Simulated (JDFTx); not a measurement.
**Energy of BP along an even scaling of the cell**

System: BP (F-43m, 2 atoms in the cell).
Method: Kohn-Sham DFT of a periodic cell, PBE, PseudoDojo-SR-PBE-0.5-standard, no spin polarisation (JDFTx 1.7.0 (patched build)).

The 7 runs differ only in the geometry, by an even scaling of the cell at fixed fractional positions. The structure derives from an entry of the Crystallography Open Database.

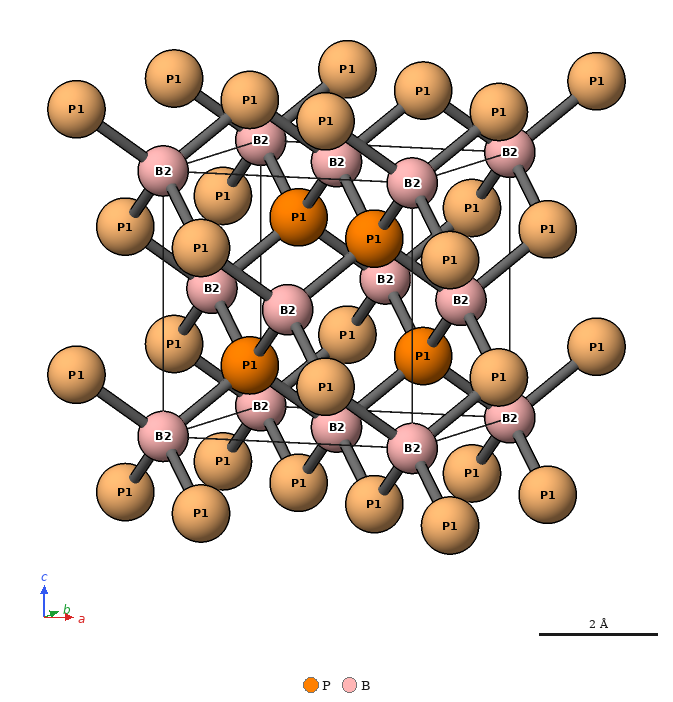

Figure 1. The structure of run 4 (ball-and-stick view of the cell 4 times as large as that of the calculation, set on its symmetry axes, seen slightly off an axis; neighbours outside the cell are drawn fainter; atoms are numbered from 1 in the order of the input).

## Input of run 4
```
lattice \
    0.0000000000     4.2877885768     4.2877885768 \
    4.2877885768     0.0000000000     4.2877885768 \
    4.2877885768     4.2877885768     0.0000000000
coords-type Lattice
ion P      0.7500000000     0.7500000000     0.7500000000 1
ion B      0.0000000000     0.0000000000     0.0000000000 1

ion-species pseudo/P.upf
ion-species pseudo/B.upf
elec-cutoff 38
elec-ex-corr gga-PBE
kpoint-folding 10 10 10
elec-smearing Fermi 0.0018374661
elec-n-bands 9
electronic-SCF nIterations 100 energyDiffThreshold 1e-08
electronic-minimize nIterations 30 energyDiffThreshold 1e-7
forces-output-coords Cartesian

dump-name run.$VAR
dump End Ecomponents EigStats BandEigs Kpoints Forces Stress
```

Command:
```bash
jdftx -c 1 -i BP.in -o BP.out
```

Lattice vectors (Å) and fractional positions of run 4:
```
   0.000000    2.269000    2.269000
   2.269000    0.000000    2.269000
   2.269000    2.269000    0.000000
P   0.750000  0.750000  0.750000
B   0.000000  0.000000  0.000000
```

Run 2 differs from it as follows:
```diff
-    0.0000000000     4.2877885768     4.2877885768 \
-    4.2877885768     0.0000000000     4.2877885768 \
-    4.2877885768     4.2877885768     0.0000000000
+    0.0000000000     4.2298383842     4.2298383842 \
+    4.2298383842     0.0000000000     4.2298383842 \
+    4.2298383842     4.2298383842     0.0000000000
```

## Results, with one run withheld

```csv
run,volume per atom (Å³),"free energy per atom, from the lowest run given (meV)",pressure (GPa),gap on the mesh (eV)
1,10.981,28.32,12.45,1.17
2,11.214,?,?,?
3,11.448,3.96,4.45,1.22
4,11.682,0.00,0.99,1.25
5,11.915,0.86,−2.16,1.28
6,12.149,6.09,−5.02,1.30
7,12.383,15.31,−7.62,1.33
```

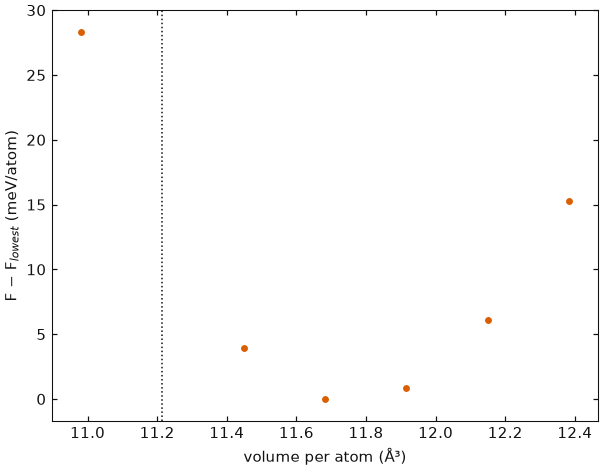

Figure 2. Free energy per atom of the runs given; the dotted line marks run 2.

What should run 2 give?

A cubic polynomial in V^(−2/3) (the Birch–Murnaghan form), fitted to the 6 runs given, misses them by under 0.01 meV per atom. With x = V^(−2/3) − 0.19354 Å⁻², it reads F = −0.22056 + 73.637 x + 3.5524e+05 x² − 1.1701e+05 x³ (meV per atom). At run 2 it gives 13.24 meV per atom, and the run itself gives 13.22. The slope of the fit gives a pressure −dF/dV of 8.30 GPa there, and the run prints 8.26 GPa. The fit has its minimum at 11.754 Å³ per atom, where V d²F/dV² gives 161 GPa: the bulk modulus at this level, since symmetry fixes the shape and the positions. The gap on the mesh goes, without turning, from 1.17 eV in run 1 to 1.33 eV in run 7; run 2 has 1.20 eV. These are gaps of this functional on this mesh, which can miss the band edges; they aren't the measured gap.

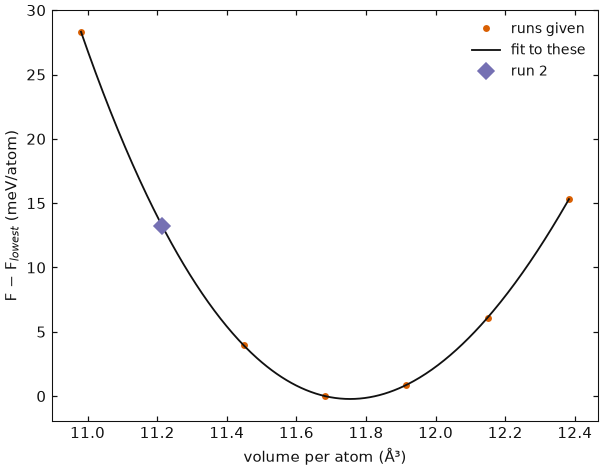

Figure 3. The fit and the withheld run.

## Some lines of the output (run 2)
```
[...]
unit cell volume = 151.357
     Etot =       -9.4840178410401279
        F =       -9.4840178438327598
	HOMO-LUMO gap: +0.044000
	Optical gap  : +0.127597 at state 0 ( [ +0.000000 +0.000000 +0.000000 ] spin 0 )
```

Notes: Points of doubt noted for this run: empty levels loose.

Time and hardware: 7 timed runs behind this (PBE equation of state; inputs of 2 atoms) needed 25 to 28 s of wall time each (median 27 s), on one thread of Arm Neoverse V2. The hosts were shared, so the times are rough.
